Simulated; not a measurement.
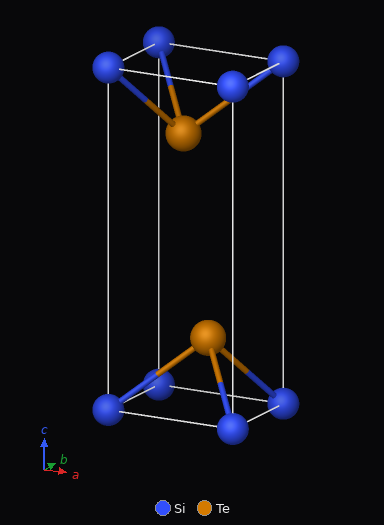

Ball-and-stick representation of a periodic structure, projected slightly off an axis. The conventional unit cell is drawn as a box. Cell: a = 3.80 Å, b = 3.80 Å, c = 7.30 Å, α = 90.00°, β = 90.00°, γ = 120.00°.

Starting structure: a structure listed in the Materials Project. Earlier steps of the study may have refined or changed the cell and positions. It was the input of a calculation with the program.

> Caption:

Formula: SiTe₂. Space group P-3m1 (No. 164), lattice primitive hexagonal. The structure is of the kind named cadmium iodide (CdI₂, 1T) type. Content of the cell: 1 Si, 2 Te (Z = 1). The coordination shell of Si holds six Te in an octahedral arrangement at about 2.7 Å. Each Te atom is coordinated by three Si in a trigonal pyramidal arrangement at about 2.7 Å. The contacts within bonding distance build SiTe2 layers parallel to (001).

The calculation used an electronic-structure code, DFT PBE, scalar-relativistic, plane waves, PAW, with a basis cut at 420 eV, 12×12×8 k-points, Gaussian smearing of 0.1 eV, no spin polarisation.

> Is the electronic structure metallic or gapped?

No gap: in this calculation bands cross the Fermi level.

> Give the Bader charge of each element.

Si +0.60 e; Te -0.30 e.

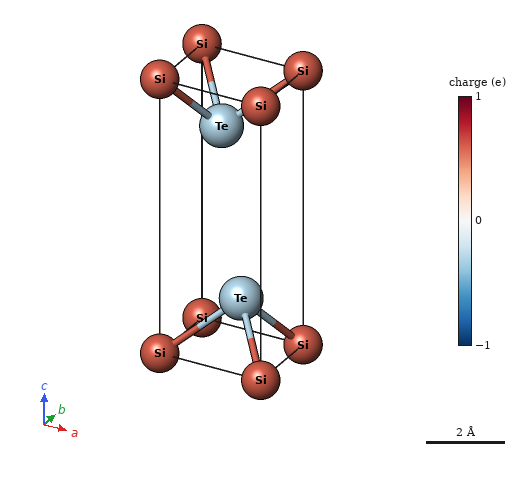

The atoms coloured by those charges. The run's cell of 3 atoms is drawn.

> Is the structure relaxed at this level of theory?

Yes. All forces vanish to within 0.01 eV/Å. The pressure is 0.0 GPa, close to zero.

A run of the PBE single point behind this (3 atoms in its input) took 85 s of wall time on one thread of Intel Xeon Platinum 8259CL (Skylake/Cascade Lake), with a peak memory of 0.7 GiB. Command: `dft run input.yaml --threads 1 --pin off --max-ram 2560MiB --backend cpu --events-out ev --progress --plain --runs-dir out`. The host was shared with other jobs. The program was a development build.
